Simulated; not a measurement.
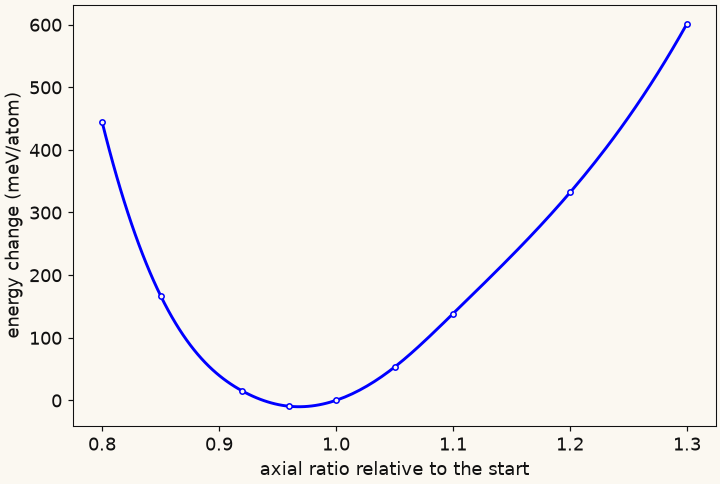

The picture above shows the energy change against relative axial ratio for Mo, space group P6/mmm (No. 191).

The given structure:
```yaml
crystal:
  lattice:
    - [2.73551, 0.00000, 0.00000]
    - [-1.36776, 2.36902, 0.00000]
    - [0.00000, 0.00000, 2.55518]
  atoms:
    - { symbol: Mo, position: [0.00000, 0.00000, 0.50000] }
```

Method: deformation of a crystal at fixed volume, lengths along the axis scaled against those across it, fractional coordinates fixed, by plane-wave density functional theory with PAW datasets, free energies less that of the undisturbed cell; scalar-relativistic. Level: PBEsol, no spin polarisation.

wave cutoff 420 eV; k mesh 24×24×20; occupations Gaussian; smearing width 0.15 eV; k shift (0, 0, 0) (mesh steps); start as given; path axial; axis direction (0, 0, 1) (Cartesian unit vector).

Where does the curve of the energy change have its lowest point?

The lowest computed point is at relative axial ratio 0.96 (−9 meV/atom).

Limits of the calculation: reference crystal is not relaxed; the atomic fractions, and in a volume scan the shape, are frozen while scaling, which makes layered, chain and framework solids too stiff.

Run times: 9 of the runs behind this (PBEsol single point) took 2 to 3.1 s of wall time each (median 2.2 s), on one thread of AMD EPYC 9R45 (Zen 5). Launch command: `dft run input.yaml --threads 1 --pin off --max-ram 2560MiB --backend cpu --events-out ev --progress --plain --runs-dir out`. The hosts were shared, so the times are rough. The program was a development build.
